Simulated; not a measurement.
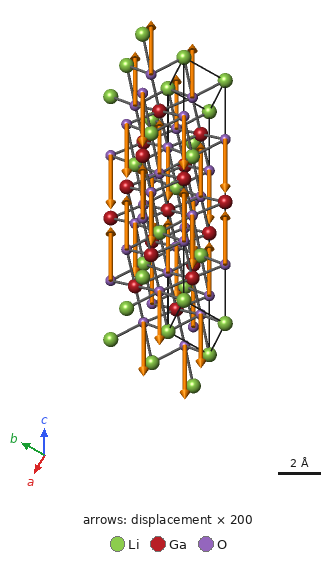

A relaxation of crystalline LiGaO$_{2}$ (set up in R-3m). The starting structure is drawn; orange arrows show the displacements (the part carried along by the change of the cell is left out), magnified 200 times.

The picture is a ball-and-stick view of the conventional cell (3 times the calculation's cell), repeated 2 × 2 × 1 with one cell outlined, seen from a free direction. Lengths and directions refer to the drawn axes.

Case: volume × 0.94, shape and atoms relaxed.

All numbers below come from DFT r2SCAN, scalar-relativistic, plane waves, PAW. (plane-wave cutoff 500 eV; k-point mesh 9 × 9 × 9; occupations gaussian; smearing width 0.02 eV; no spin polarisation; cell relaxed at fixed volume; force threshold 0.01 eV/Å; at most 30 steps)

Q: Which element moves most?

A: Oxygen: up to 0.016 Å, against 0.000 Å for lithium.

Q: What did the optimiser do to the structure, and how much energy did it gain?

A: The energy falls by 1.4 meV per atom in 2 accepted moves (3 points after the start). Largest force component: 0.33 eV/Å at the start, 0.0029 eV/Å at the end. The pressure goes from 11.35 to 9.56 GPa. The SCF was repeated once at an unchanged geometry on a basis and grid sized afresh for the cell, which shifted the energy by less than 0.05 meV per atom at most. The largest moves relative to the cell, 0.016 Å, are those of O atoms. Li and Ga stay in place. The drawn cell changes at constant volume: a = b 2.856 → 2.863 Å (+0.2 %), c 14.039 → 13.970 Å (−0.5 %). Near-neighbour distances that change, for instance: Li–O 2.084 → 2.074 Å, Ga–O 1.963 → 1.972 Å. The space group stays R-3m (No. 166). Cost: 23 s on 1 thread of Arm Neoverse V2, on a shared host, peak memory 0.47 GiB.
